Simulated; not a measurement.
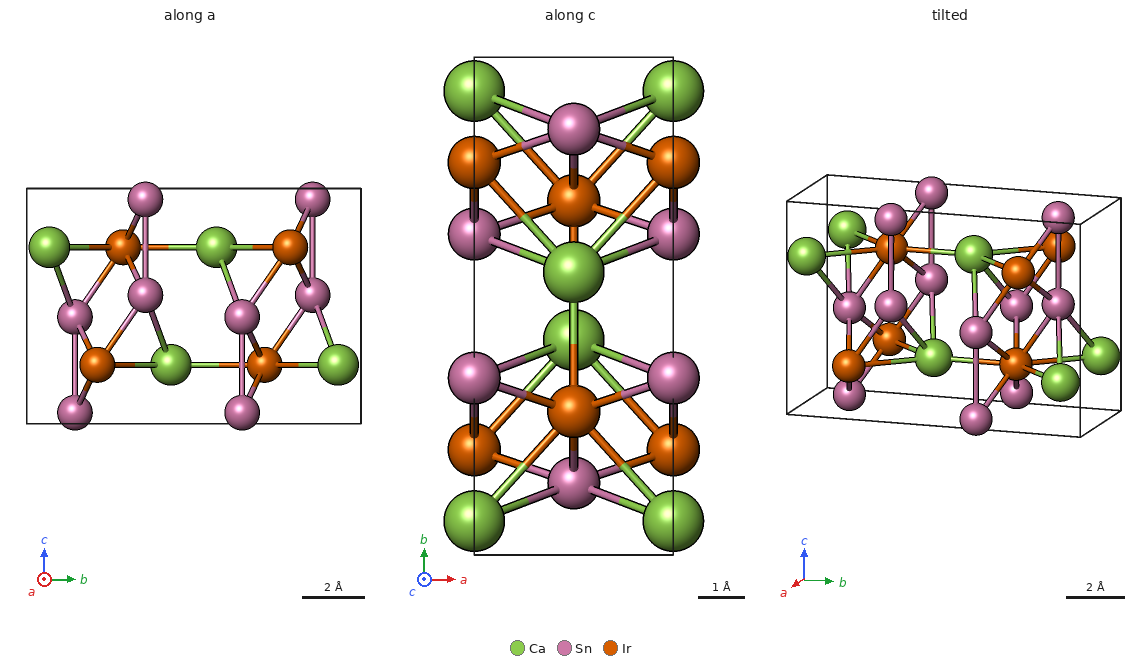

View along the a axis, along the c axis and slightly off an axis, drawn as a ball-and-stick model. The conventional unit cell is drawn as a box.

Bond cut-offs: Ca–Ir up to 3.41 Å, Ca–Sn up to 3.49 Å, Ir–Sn up to 3.09 Å, Sn–Sn up to 3.16 Å (cut-off distances).

### What composition does the cell have?

CaSn$_{2}$Ir. The cell holds 4 Ca, 8 Sn, 4 Ir, counting shared atoms by their share.

### To which lattice type does it belong?

Base-centred orthorhombic.

### What is the Hermann-Mauguin symbol of the space group?

Cmcm (No. 63), with Ca on 4c, Sn on 8f and Ir on 4c.

The structure comes from a structure listed in the Materials Project. This is the structure after a relaxation with DFT PBE, scalar-relativistic, plane waves, PAW.

The PBE cell relaxation behind this (8 atoms in its input) took 6.3 min of wall time on one thread of Intel Xeon Platinum 8375C (Ice Lake), with a peak memory of 1.2 GiB. The host was shared, and the program was a development build.
